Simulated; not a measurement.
**From HfN to HfC**

System: HfN (Fm-3m, 2 atoms in the cell).
Method of run 1: DFT r2SCAN, scalar-relativistic, plane waves, PAW, no spin polarisation.
System of run 2: HfC (2 atoms in the cell).

On run 1: The structure derives from a Materials Project entry. On run 2: The structure was made by swapping elements on the sites of another compound; it need not be a known phase. It belongs to a series of runs on one base structure; here: N -> C on all its sites. Text and figures count atoms from 1; the logs count them from 0 in places.

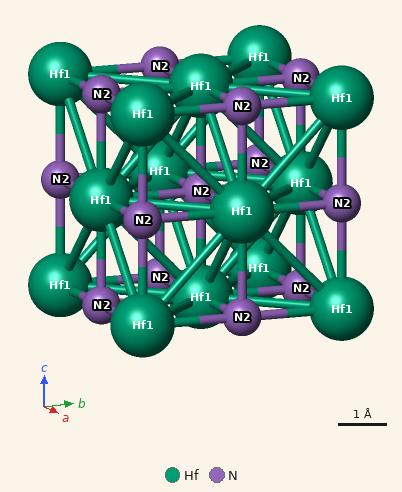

Figure 1. The structure as given in the input (ball-and-stick view of the cell 4 times as large as that of the calculation, set on its symmetry axes, seen slightly off an axis; atoms are numbered from 1 in the order of the input). Near neighbours in the crystal (not all of them lie inside the picture): Hf has 12 Hf at 3.19 Å and 6 N at 2.26 Å; N has 6 Hf at 2.26 Å.

**Input, run 1**
```yaml
crystal:
  lattice:
    - [0.0, 2.2558601243, 2.2558601243]
    - [2.2558601243, 0.0, 2.2558601243]
    - [2.2558601243, 2.2558601243, 0.0]
  atoms:
    - { symbol: Hf, position: [0.0, 0.0, 0.0] }
    - { symbol: "N", position: [0.5, 0.5, 0.5] }
basis:
  ecutwfc: 500
kpoints:
  mp_grid: { grid: [8, 8, 8] }
hamiltonian:
  xc: r2scan
scf:
  occupations: { method: gaussian, width: 0.1 }
output:
  forces: true
  stress: true
  eigenvalues: true
```

Launched with:
```bash
dft run input.yaml --threads 1 --pin off --max-ram 2560MiB --backend cpu --events-out ev --progress --plain --runs-dir out
```

Hardware: 1 thread of Oxide Virtual Turin-like (Zen 5), 32 GiB of memory available, shared host.

**Output, shortened to warnings, some set-up lines, iterations and results (run 1)**
```
Basis set: ecut = 500 eV, 561 PW (Γ), exchange–correlation on 96×96×96 points (64 copies of the dense FFT grid, shifted against one another)
Symmetry: 48 space group operations
k-points: 29 of 512
Initial density: superposition of atomic densities (neutral atoms: chi_scale 0, normalization atom), corrected by the library's trained network
[...]
SCF iter   1: F=—  HF=-16121.563908 eV  |F-HF|=—  |Δ(HF+E_count)|=         —  Δρ=1.20e-2  dr2=2.97e-2  dr2_τ=1.43e-1  ethr=1.77e-3  ⟨swp⟩=4.4  Hψ=2300  notcnv=0
SCF iter   2: F=—  HF=-16121.619500 eV  |F-HF|=—  |Δ(HF+E_count)|=   5.56e-2  Δρ=7.75e-3  dr2=1.56e-2  dr2_τ=8.37e-4  ethr=9.58e-5  ⟨swp⟩=2.0  Hψ=1380  notcnv=0  defer=11
SCF iter   3: F=—  HF=-16121.617514 eV  |F-HF|=—  |Δ(HF+E_count)|=   1.99e-3  Δρ=4.84e-3  dr2=4.19e-3  dr2_τ=3.48e-4  ethr=5.03e-5  ⟨swp⟩=2.4  Hψ=895  notcnv=0  defer=11
SCF iter   4: F=—  HF=-16121.617677 eV  |F-HF|=—  |Δ(HF+E_count)|=   1.63e-4  Δρ=2.25e-3  dr2=1.19e-3  dr2_τ=4.27e-5  ethr=1.35e-5  ⟨swp⟩=1.0  Hψ=684  notcnv=0  defer=11
SCF iter   5: F=—  HF=-16121.617659 eV  |F-HF|=—  |Δ(HF+E_count)|=   1.84e-5  Δρ=4.64e-4  dr2=4.29e-5  dr2_τ=2.06e-6  ethr=3.83e-6  ⟨swp⟩=2.0  Hψ=807  notcnv=0  defer=11
SCF iter   6: F=—  HF=-16121.617675 eV  |F-HF|=—  |Δ(HF+E_count)|=   1.68e-5  Δρ=1.36e-4  dr2=5.25e-6  dr2_τ=9.18e-8  ethr=1.39e-7  ⟨swp⟩=2.0  Hψ=903  notcnv=0  defer=11
SCF iter   7: F=—  HF=-16121.617677 eV  |F-HF|=—  |Δ(HF+E_count)|=   1.25e-6  Δρ=4.52e-5  dr2=5.08e-7  dr2_τ=4.93e-8  ethr=1.69e-8  ⟨swp⟩=2.0  Hψ=907  notcnv=0  defer=11
SCF iter   8: F=-16121.617677 eV  HF=-16121.617677 eV  |F-HF|=5.53e-10  |Δ(HF+E_count)|=   1.82e-8  Δρ=7.16e-6  dr2=7.08e-9  dr2_τ=1.91e-9  ethr=3.23e-10  ⟨swp⟩=6.3  Hψ=2596  …
SCF 1 converged in 8 iterations: F = -16121.617677 eV  dr2 = 7.08e-9
SCF converged after 8 iterations
Free energy (F): -16121.617677 eV
Harris-Foulkes:  -16121.617677 eV  (|F-HF|=5.53e-10)
Internal energy: -16121.613917 eV  (E = F + TS)
E sigma→0 (E₀):  -16121.615797 eV
Entropy (-TS):   -0.003760 eV (-1.880 meV/atom)
Fermi energy:    24.146008 eV
--- Per-component energies (eV) ---
  E_band       = 166.331947
  E_kinetic    = 558.712177
  E_local      = -4710.909469  (includes V_loc(G=0)·N_el)
  E_nonlocal   = -1203.159955
  E_hartree    = 2240.507974
  E_xc         = -344.993432
  E_vxc        = -380.453557  (∫ρ·V_xc dr)
  E_paw        = -7081.026575  (= ΣΔE_a)
  E_vpaw       = 1401.915130  (= ΣTr[D̂ρ^β])
  E_aug_tail   = 0.000017  (compensation charges beyond the density's cutoff)
  E_vtau       = 19.212833  (kinetic-family band-sum trace: ∫τ·v_τ [+ j·A + Jᵃ·Aᵃ] dr)
  E_ewald      = -5581.036610
  E_core_change = 0.291957  (= ΣΔE_core)
  E_smearing   = -0.003760  (= −TS)
  E_closure    = -0.000000  (closes the sum)
  Σ components = -16121.617677   (vs F -16121.617677, Δ=0.00e0)
--- Forces (eV/Å), atoms counted from 1 ---
  atom   1  Hf    -0.00000000     0.00000000     0.00000000
  atom   2  N      0.00000000    -0.00000000    -0.00000000
  max |Σ_I F_I| component: 7.23e-30 eV/Å
--- Stress (GPa, compression-positive) ---
        2.857154       0.000000      -0.000000
        0.000000       2.857154      -0.000000
       -0.000000      -0.000000       2.857154
  P = ⅓ Tr σ = 2.8572 GPa (28.572 kbar)
```

The input of run 2 differs as follows (lines with − go, lines with + come):
```diff
-    - [0.0, 2.2558601243, 2.2558601243]
-    - [2.2558601243, 0.0, 2.2558601243]
-    - [2.2558601243, 2.2558601243, 0.0]
+    - [0.0, 2.2932637843, 2.2932637843]
+    - [2.2932637843, 0.0, 2.2932637843]
+    - [2.2932637843, 2.2932637843, 0.0]
-    - { symbol: "N", position: [0.5, 0.5, 0.5] }
+    - { symbol: C, position: [0.5, 0.5, 0.5] }
-  mp_grid: { grid: [8, 8, 8] }
+  mp_grid: { grid: [6, 6, 6] }
```

What does this change do to the results?

The total energies belong to different systems, so their difference says nothing on which is more stable or more accurate. The pressure goes from 2.86 to 9.25 GPa. The volume per atom goes from 11.48 to 12.06 Å³. The number of SCF iterations is the same. The irreducible k-points go from 29 to 16. The plane waves at Γ go from 561 to 609.

**Output, shortened to warnings, some set-up lines, iterations and results (run 2)**
```
Basis set: ecut = 500 eV, 609 PW (Γ), exchange–correlation on 96×96×96 points (64 copies of the dense FFT grid, shifted against one another)
Symmetry: 48 space group operations
k-points: 16 of 216
Initial density: superposition of atomic densities (neutral atoms: chi_scale 0, normalization atom), corrected by the library's trained network
[...]
SCF iter   1: F=—  HF=-15986.829461 eV  |F-HF|=—  |Δ(HF+E_count)|=         —  Δρ=9.80e-3  dr2=1.60e-2  dr2_τ=1.48e-1  ethr=1.77e-3  ⟨swp⟩=4.5  Hψ=1212  notcnv=0
SCF iter   2: F=—  HF=-15986.866358 eV  |F-HF|=—  |Δ(HF+E_count)|=   3.69e-2  Δρ=4.81e-3  dr2=4.71e-3  dr2_τ=9.21e-4  ethr=5.35e-5  ⟨swp⟩=2.0  Hψ=735  notcnv=0
SCF iter   3: F=—  HF=-15986.865579 eV  |F-HF|=—  |Δ(HF+E_count)|=   7.79e-4  Δρ=3.03e-3  dr2=9.82e-4  dr2_τ=2.14e-4  ethr=1.57e-5  ⟨swp⟩=2.0  Hψ=542  notcnv=0
SCF iter   4: F=—  HF=-15986.865806 eV  |F-HF|=—  |Δ(HF+E_count)|=   2.27e-4  Δρ=1.23e-3  dr2=2.70e-4  dr2_τ=3.44e-5  ethr=3.27e-6  ⟨swp⟩=2.4  Hψ=514  notcnv=0
SCF iter   5: F=—  HF=-15986.865863 eV  |F-HF|=—  |Δ(HF+E_count)|=   5.68e-5  Δρ=1.59e-4  dr2=5.71e-6  dr2_τ=6.00e-7  ethr=8.99e-7  ⟨swp⟩=2.0  Hψ=429  notcnv=0
SCF iter   6: F=—  HF=-15986.865861 eV  |F-HF|=—  |Δ(HF+E_count)|=   1.13e-6  Δρ=1.06e-4  dr2=3.57e-6  dr2_τ=2.04e-7  ethr=1.90e-8  ⟨swp⟩=2.0  Hψ=464  notcnv=0
SCF iter   7: F=—  HF=-15986.865861 eV  |F-HF|=—  |Δ(HF+E_count)|=   7.58e-8  Δρ=6.43e-5  dr2=1.33e-6  dr2_τ=1.42e-8  ethr=1.19e-8  ⟨swp⟩=1.7  Hψ=317  notcnv=0
SCF iter   8: F=-15986.865861 eV  HF=-15986.865861 eV  |F-HF|=4.55e-8  |Δ(HF+E_count)|=   9.61e-8  Δρ=1.68e-5  dr2=9.17e-8  dr2_τ=1.26e-9  ethr=3.33e-10  ⟨swp⟩=3.6  Hψ=1241  …
SCF 1 converged in 8 iterations: F = -15986.865861 eV  dr2 = 9.17e-8
SCF converged after 8 iterations
Free energy (F): -15986.865861 eV
Harris-Foulkes:  -15986.865861 eV  (|F-HF|=4.55e-8)
Internal energy: -15986.863248 eV  (E = F + TS)
E sigma→0 (E₀):  -15986.864555 eV
Entropy (-TS):   -0.002613 eV (-1.306 meV/atom)
Fermi energy:    20.849083 eV
--- Per-component energies (eV) ---
  E_band       = 124.313899
  E_kinetic    = 515.427442
  E_local      = -4878.048496  (includes V_loc(G=0)·N_el)
  E_nonlocal   = -1221.084346
  E_hartree    = 2319.357339
  E_xc         = -332.858429
  E_vxc        = -361.227666  (∫ρ·V_xc dr)
  E_paw        = -7053.672886  (= ΣΔE_a)
  E_vpaw       = 1412.838364  (= ΣTr[D̂ρ^β])
  E_aug_tail   = 0.000003  (compensation charges beyond the density's cutoff)
  E_vtau       = 17.689966  (kinetic-family band-sum trace: ∫τ·v_τ [+ j·A + Jᵃ·Aᵃ] dr)
  E_ewald      = -5336.280622
  E_core_change = 0.296748  (= ΣΔE_core)
  E_smearing   = -0.002613  (= −TS)
  E_closure    = -0.000000  (closes the sum)
  Σ components = -15986.865861   (vs F -15986.865861, Δ=0.00e0)
--- Forces (eV/Å), atoms counted from 1 ---
  atom   1  Hf    -0.00000000     0.00000000    -0.00000000
  atom   2  C      0.00000000    -0.00000000    -0.00000000
  max |Σ_I F_I| component: 2.89e-30 eV/Å
--- Stress (GPa, compression-positive) ---
        9.249637       0.000000       0.000000
        0.000000       9.249637      -0.000000
       -0.000000       0.000000       9.249637
  P = ⅓ Tr σ = 9.2496 GPa (92.496 kbar)
```

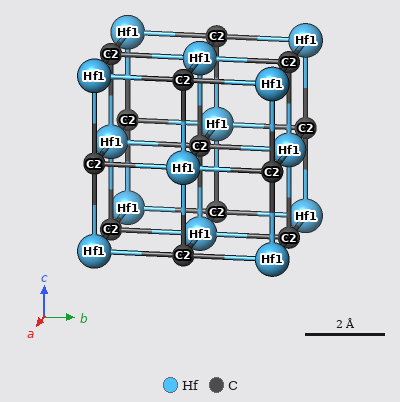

Figure 2. The input structure of run 2 (ball-and-stick view of the cell 4 times as large as that of the calculation, set on its symmetry axes, seen slightly off an axis; atoms are numbered from 1 in the order of the input).

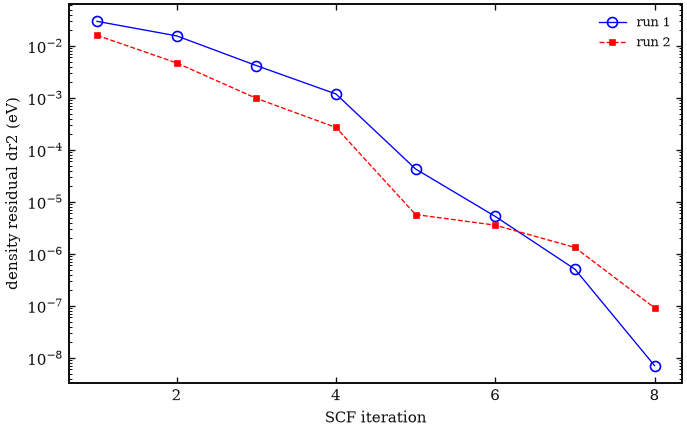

Figure 3. Convergence of the two runs: density residual dr2 against the SCF iteration. Run 1 takes 8 iterations in all, and run 2 takes 8.

**The two runs side by side**

| quantity | run 1 | run 2 |
| --- | --- | --- |
| outcome | converged | converged |
| free energy per atom (eV) | −8060.8088 | −7993.4329 |
| energy per atom, smearing taken to zero (eV) | −8060.8079 | −7993.4323 |
| gap on the mesh (eV) | 0.00 | 0.00 |
| pressure (GPa) | 2.86 | 9.25 |
| volume per atom (Å³) | 11.48 | 12.06 |
| largest force (eV/Å) | 0.000 | 0.000 |
| SCF iterations | 8 | 8 |
| irreducible k-points | 29 | 16 |
| plane waves at Γ | 561 | 609 |
| wall time (shared host) | 3.1 s | 1.5 s |

For both runs: Spin–orbit coupling is left out, which matters for Hf. For run 1: The cell holds an odd number of electrons but the run has no spin polarisation. For run 2: The cell is under a pressure of 9.2 GPa at this level, so it is not at its volume of zero pressure.
